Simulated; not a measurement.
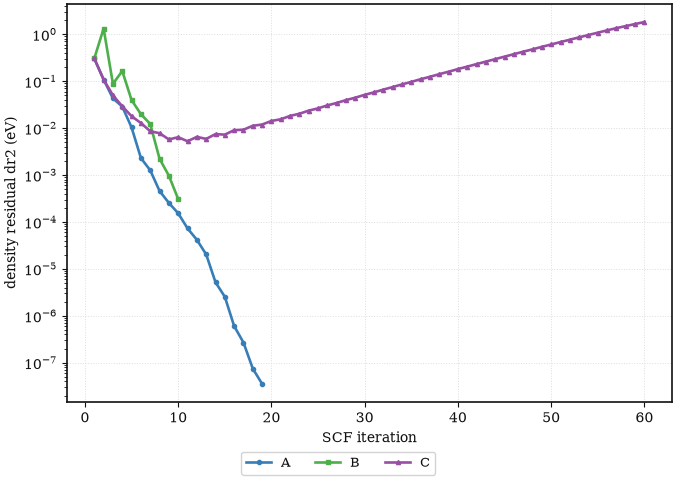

The same cell was run with different SCF settings; each curve is one run.
System: Na4CoO3 (Cc, 16 atoms in the cell).
Method: DFT, r2SCAN, PAW, plane waves, scalar-relativistic; cutoff 500 eV, 3×3×2 k-mesh, Fermi–Dirac smearing of 0.05 eV, no spin polarisation.
All start from atomic densities corrected by a trained network.

A: Anderson, beta 0.2, history 12, no preconditioner
B: iteration limit 10
C: linear mixing, beta 0.2, no preconditioner

### Which runs converged, and in how many iterations?

Run A converged in 19 iterations. Run B stopped unconverged after 10 (cut off while converging fast). Run C stopped unconverged after 60 (divergence).

Run times: 3 timed runs behind this (inputs of 16 atoms; 2 unconverged or failed) lasted 11 to 71 s of wall time each, on 2 threads of Intel Xeon 6975P-C (Granite Rapids). The hosts were shared with other jobs. The program was a development build.
